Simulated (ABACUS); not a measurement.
# Zn: single-point calculation (part 1 of 2)

Zn (Immm, 1 atom in the cell), computed with Kohn-Sham DFT of a periodic cell, PBE, PseudoDojo NC SR 0.4.1 PBE standard, no spin polarisation (ABACUS 3.10.1).

The structure derives from a Materials Project entry. Some settings of this run were made unusual or wrong on purpose.

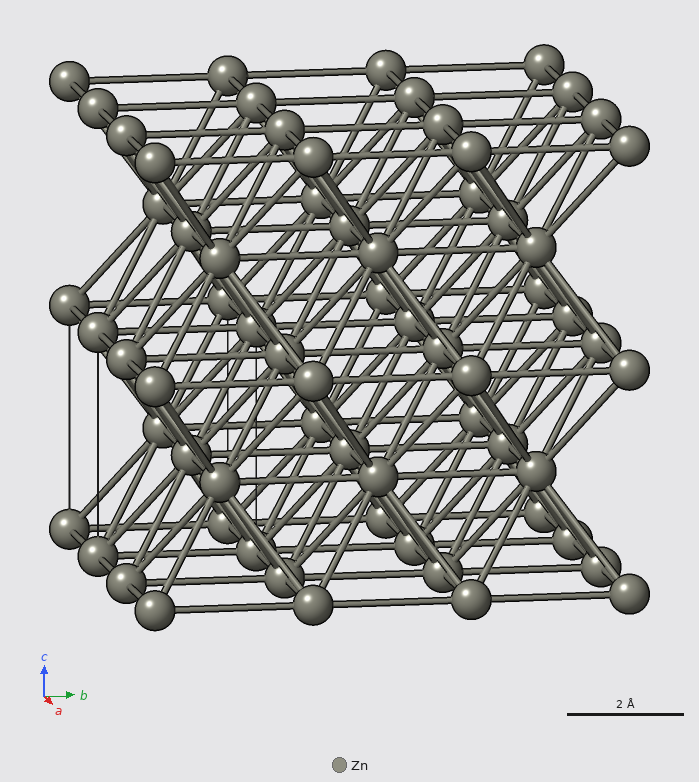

Fig. 1: The input geometry (ball-and-stick view of the cell 2 times as large as that of the calculation, set on its symmetry axes, repeated 3 × 3 × 2, seen slightly off an axis). An atom can appear more than once, as a periodic image.

## Input
```
INPUT_PARAMETERS
suffix              Zn
calculation         scf
basis_type          pw
pseudo_dir          ./
symmetry            1
dft_functional      pbe
ecutwfc             12
pseudo_rcut         7
nspin               1
nbands              14
ks_solver           dav
smearing_method     fd
smearing_sigma      0.00367493
scf_thr             1e-08
scf_nmax            80
mixing_type         broyden
mixing_beta         0.7
cal_force           1
cal_stress          1
```

## File STRU
```
ATOMIC_SPECIES
Zn 65.3800 Zn.upf

LATTICE_CONSTANT
1.8897261246

LATTICE_VECTORS
-0.0589432800 1.9058327200 1.9647760000
1.9058327200 -0.0589432800 1.9647760000
1.8468894400 1.8468894400 0.0000000000

ATOMIC_POSITIONS
Direct

Zn
0.0
1
0.0000000000 0.0000000000 0.0000000000 1 1 1
```

## File KPT
```
K_POINTS
0
Gamma
8 8 8 0 0 0
```

Hardware: 4 threads of Intel Xeon (Sapphire Rapids), 16 GiB of memory available, shared host.

Run as:
```bash
OMP_NUM_THREADS=4 abacus > log
```

## What the program printed
```
ABACUS v3.10.1

               Atomic-orbital Based Ab-initio Computation at UStc

 ------------------------------------------------------------------------------------

 READING GENERAL INFORMATION
                           global_out_dir = OUT.Zn/
                           global_in_card = INPUT
                               pseudo_dir = ./
                              orbital_dir =
                                    DSIZE = 1
                                    GSIZE = 1

 READING UNITCELL INFORMATION
                                    ntype = 1
                  lattice constant (Bohr) = 1.88973
              lattice constant (Angstrom) = 1

 READING ATOM TYPE 1
                               atom label = Zn
                      L=0, number of zeta = 1
                      L=1, number of zeta = 1
                      L=2, number of zeta = 1
             number of atom for this type = 1

                        TOTAL ATOM NUMBER = 1
DIRECT COORDINATES
    atom                   x                   y                   z     mag                  vx                  vy                  vz
taud_Zn1            0.0000000000        0.0000000000        0.0000000000  0.0000        0.0000000000        0.0000000000        0.0000000000

                          Volume (Bohr^3) = 96.2263
                             Volume (A^3) = 14.2592

 Lattice vectors: (Cartesian coordinate: in unit of a_0)
           -0.0589433            +1.90583            +1.96478
             +1.90583          -0.0589433            +1.96478
             +1.84689            +1.84689                  +0
 Reciprocal vectors: (Cartesian coordinate: in unit of 2 pi/a_0)
            -0.254482           +0.254482           +0.254482
            +0.254482           -0.254482           +0.254482
            +0.270725           +0.270725           -0.254482
 The esolver type has been set to : ksdft_pw

                PAO radial cut off (Bohr) = 7

 Read in pseudopotential file is Zn.upf
                     pseudopotential type = NC
          exchange-correlation functional = PBE
                 nonlocal core correction = 1
                        valence electrons = 20
                                     lmax = 2
                           number of zeta = 4
                     number of projectors = 6
                           L of projector = 0
                           L of projector = 0
                           L of projector = 1
                           L of projector = 1
                           L of projector = 2
                           L of projector = 2
     initial pseudo atomic orbital number = 10

 SETUP THE ELECTRONS NUMBER
            electron number of element Zn = 20
      total electron number of element Zn = 20
            AUTOSET number of electrons:  = 20
                           occupied bands = 10
                                   NBANDS = 14
                                   NLOCAL = 9

%%%%%%%%%%%%%%%%%%%%%%%%%%%%%%%%%%%%%%%%%%%%%%%%%%%%%%%%%%%%%%%%%%%%%%%%%%%%%%%%%%%%%%%%%%%%%%%%%%%%%%%%%%
 Warning: the number of valence electrons in pseudopotential > 12 for Zn: [Ar] 3d10 4s2
 Pseudopotentials with additional electrons can yield (more) accurate outcomes, but may be less efficient.
 If you're confident that your chosen pseudopotential is appropriate, you can safely ignore this warning.
%%%%%%%%%%%%%%%%%%%%%%%%%%%%%%%%%%%%%%%%%%%%%%%%%%%%%%%%%%%%%%%%%%%%%%%%%%%%%%%%%%%%%%%%%%%%%%%%%%%%%%%%%%

 SETUP THE PLANE WAVE BASIS
 energy cutoff for charge/potential (unit:Ry) = 48
            fft grid for charge/potential = [ 12, 12, 12 ]
                        fft grid division = [ 1, 1, 1 ]
        big fft grid for charge/potential = [ 12, 12, 12 ]
                                     nbxx = 1728
                                     nrxx = 1728

 SETUP PLANE WAVES FOR CHARGE/POTENTIAL
                    number of plane waves = 537
                         number of sticks = 85

 PARALLEL PW FOR CHARGE/POTENTIAL
     PROC   COLUMNS(POT)             PW
        1             85            537
 --------------- sum -------------------
        1             85            537
                            number of |g| = 77
                                  max |g| = 4.33899
                                  min |g| = 0

----------- Double Check Mixing Parameters Begin ------------
mixing_type: broyden
mixing_beta: 0.7
mixing_gg0: 1
mixing_gg0_min: 0.1
mixing_ndim: 8
----------- Double Check Mixing Parameters End ------------

 LATTICE VECTORS: (CARTESIAN COORDINATE: IN UNIT OF A0)
           -0.0589433            +1.90583            +1.96478
             +1.90583          -0.0589433            +1.96478
             +1.84689            +1.84689                  +0
                       right hand lattice = 1
                                   NORM_A = 2.73789
                                   NORM_B = 2.73789
                                   NORM_C = 2.6119
                           ALPHA (DEGREE) = 61.5109
                           BETA  (DEGREE) = 61.5109
                           GAMMA (DEGREE) = 60.9866

 The lattice vectors have been changed (STRU_SIMPLE.cif)

(for optimal symmetric configuration:)
                             BRAVAIS TYPE = 9
                     BRAVAIS LATTICE NAME = 09. Orthorhombic I (body-centered)
                                    ibrav = 9
                                    IBRAV = 9
                                  BRAVAIS = BODY CENTERED ORTHORHOMBIC CELL
                       LATTICE CONSTANT A = 2.6119
                                B/A RATIO = 1.06383
                                C/A RATIO = 1.50448
Original cell was already a primitive cell.
                        ROTATION MATRICES = 8
              PURE POINT GROUP OPERATIONS = 8
                   SPACE GROUP OPERATIONS = 8
                                       C2 = 3
                                       C3 = 0
                                       C4 = 0
                                       C6 = 0
                                       S1 = 3
                                       S3 = 0
                                       S4 = 0
                                       S6 = 0
                              POINT GROUP = D_2h
                                       C2 = 3
                                       C3 = 0
                                       C4 = 0
                                       C6 = 0
                                       S1 = 3
                                       S3 = 0
                                       S4 = 0
                                       S6 = 0
               POINT GROUP IN SPACE GROUP = D_2h

 SETUP K-POINTS
                                    nspin = 1
                   Input type of k points = Monkhorst-Pack(Gamma)
                                   nkstot = 512
                       right hand lattice = 1
(for reciprocal lattice: )
                             BRAVAIS TYPE = 10
                     BRAVAIS LATTICE NAME = 10. Orthorhombic F (face-centered)
                                    ibrav = 10
                       right hand lattice = 1
(for k-lattice: )
                             BRAVAIS TYPE = 10
                     BRAVAIS LATTICE NAME = 10. Orthorhombic F (face-centered)
                                    ibrav = 10
                       right hand lattice = 1
                        ROTATION MATRICES = 8
                               nkstot_ibz = 95
K-POINTS REDUCTION ACCORDING TO SYMMETRY
     IBZ    DIRECT_X    DIRECT_Y    DIRECT_Z  WEIGHT  ibz2bz
       1  0.00000000  0.00000000  0.00000000  0.0020       0
       2  0.12500000  0.00000000  0.00000000  0.0078       1
       3  0.25000000  0.00000000  0.00000000  0.0078       2
       4  0.37500000  0.00000000  0.00000000  0.0078       3
       5  0.50000000  0.00000000  0.00000000  0.0039       4
       6  0.12500000  0.12500000  0.00000000  0.0039       9
       7  0.25000000  0.12500000  0.00000000  0.0078      10
       8  0.37500000  0.12500000  0.00000000  0.0078      11
       9  0.50000000  0.12500000  0.00000000  0.0078      12
      10 -0.12500000  0.37500000  0.00000000  0.0078      13
      11 -0.12500000  0.25000000  0.00000000  0.0078      14
      12 -0.12500000  0.12500000  0.00000000  0.0039      15
      13  0.25000000  0.25000000  0.00000000  0.0039      18
      14  0.37500000  0.25000000  0.00000000  0.0078      19
      15  0.50000000  0.25000000  0.00000000  0.0078      20
      16 -0.25000000  0.37500000  0.00000000  0.0078      21
      17 -0.25000000  0.25000000  0.00000000  0.0039      22
      18  0.37500000  0.37500000  0.00000000  0.0039      27
      19  0.50000000  0.37500000  0.00000000  0.0078      28
      20 -0.37500000  0.37500000  0.00000000  0.0039      29
      21  0.50000000  0.50000000  0.00000000  0.0020      36
      22  0.12500000  0.12500000  0.12500000  0.0078      64
      23  0.12500000  0.00000000  0.12500000  0.0078      65
      24  0.25000000  0.00000000  0.12500000  0.0156      66
      25  0.37500000  0.00000000  0.12500000  0.0156      67
      26  0.50000000  0.00000000  0.12500000  0.0156      68
      27  0.50000000  0.12500000  0.12500000  0.0156      69
      28  0.37500000  0.12500000  0.12500000  0.0156      70
      29  0.25000000  0.12500000  0.12500000  0.0156      71
      30  0.25000000  0.25000000  0.12500000  0.0078      82
[... 65 further k points ...]

                               nkstot now = 95
[... K-POINTS DIRECT COORDINATES: 95 rows ...]

           k-point number in this process = 95
       minimum distributed K point number = 95
[... stars of the k points ...]

[... K-POINTS CARTESIAN COORDINATES: 95 rows ...]

[... K-POINTS DIRECT COORDINATES: 95 rows ...]

 SETUP PLANE WAVES FOR WAVE FUNCTIONS
     energy cutoff for wavefunc (unit:Ry) = 12
              fft grid for wave functions = [ 12, 12, 12 ]
                    number of plane waves = 169
                         number of sticks = 37

 PARALLEL PW FOR WAVE FUNCTIONS
     PROC   COLUMNS(POT)             PW
        1             37            169
 --------------- sum -------------------
        1             37            169
```
